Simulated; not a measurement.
System: Au.

Calculation: structures of one element relaxed from several starts, energies per atom over the lowest found; plane waves with PAW datasets, scalar-relativistic, 0 K, zero pressure, differences under 4 meV/atom not resolved, mostly without spin and no moment found where it was tried; k meshes differ from cell to cell, which blurs steps of a few meV. Level: PBEsol, no spin-orbit coupling.

| setting | value |
| --- | --- |
| wave cutoff | 420 eV |

The lowest cell of each common structure type is shown, the nine lowest types at most, among those that were run; symmetric cells are held by their symmetry and may be saddle points.

Predict the energies of relaxed structures above the lowest found. The cases: hcp; fcc; beta-tin; dhcp; bcc; omega; A15; simple hexagonal; 9R (Sm type).

The lowest is fcc; among the types shown, next come hcp, dhcp and 9R (Sm type), from 5.3 meV/atom up. In rising order: fcc (0.0); hcp (5.3), dhcp (5.3) and 9R (Sm type) (7.7), within 4 of each other; bcc (19.6); omega (75.7); simple hexagonal (105.8); A15 (150.5); beta-tin (198.8), in meV/atom.

| structure | energy above the lowest (meV/atom) | volume per atom (Å³) |
| --- | --- | --- |
| hcp | 5.3 | 17.03 |
| fcc | 0.0 | 17.02 |
| beta-tin | 198.8 | 18.62 |
| dhcp | 5.3 | 17.02 |
| bcc | 19.6 | 17.04 |
| omega | 75.7 | 17.35 |
| A15 | 150.5 | 17.60 |
| simple hexagonal | 105.8 | 18.29 |
| 9R (Sm type) | 7.7 | 17.02 |

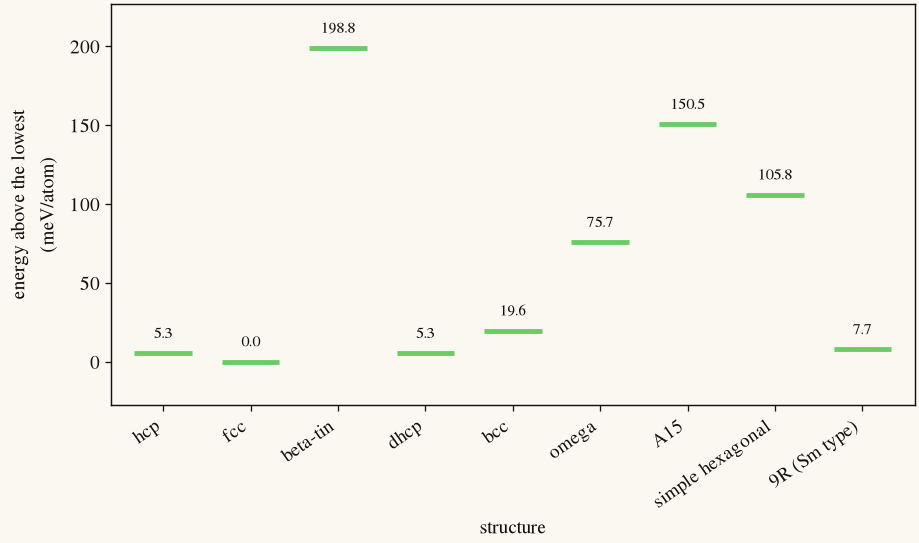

Caveats: the lowest cell of this level need not be the phase observed; 4 cells of other types, from 10 meV/atom up, lie in this range and aren't shown; no spin-orbit coupling, which matters for this element.

Timing: 17 timed runs behind this (PBEsol cell relaxation) needed 3.7 s to 4.6 min of wall time each (median 56 s), on one thread of AMD EPYC 9R45 (Zen 5), where recorded. Some hosts were shared with other jobs. The program was a development build.
